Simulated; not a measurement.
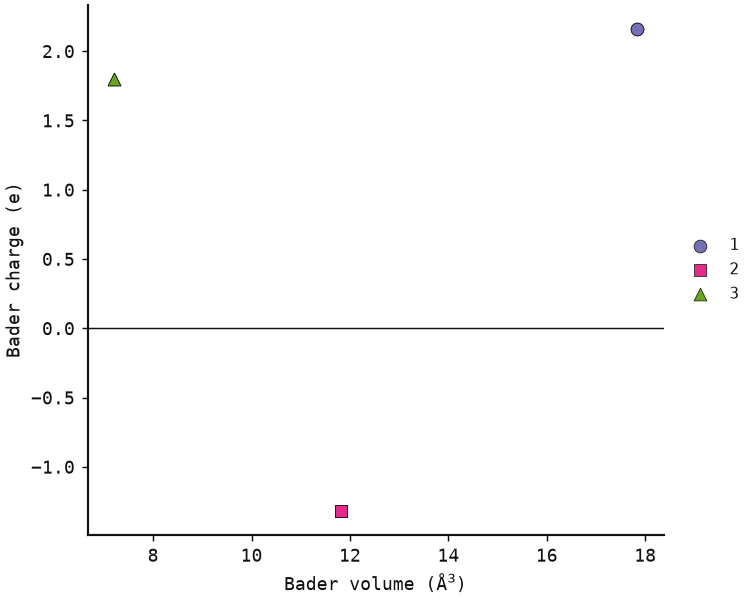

Bader charges of the atoms (positive: electrons lost), against the volumes of their basins.

Structure: LaMnO$_{3}$, space group R-3c, 10 atoms in the cell, a database entry, rescaled; a = 5.53 Å, b = 5.53 Å, c = 5.53 Å, α = 60.61°, β = 60.61°, γ = 60.61°.

DFT with r2SCAN, PAW plane waves, Ueff = 6.3 eV on Mn d, spin-polarised, 4×4×4 k mesh, 500 eV cutoff, Fermi-Dirac smearing of 0.1 eV.

Q: Which number is which element?

A: 1 is La; 2 is O; 3 is Mn. The Bader charges are La +2.16 e, Mn +1.80 e and O −1.32 e.

The atoms aren't at rest in this cell (largest force 0.4 eV/Å), so the relaxed material can differ.

Cost: the run behind this (10 atoms in its input) needed 74 s on 2 threads (processor not recorded). The program was a development build.
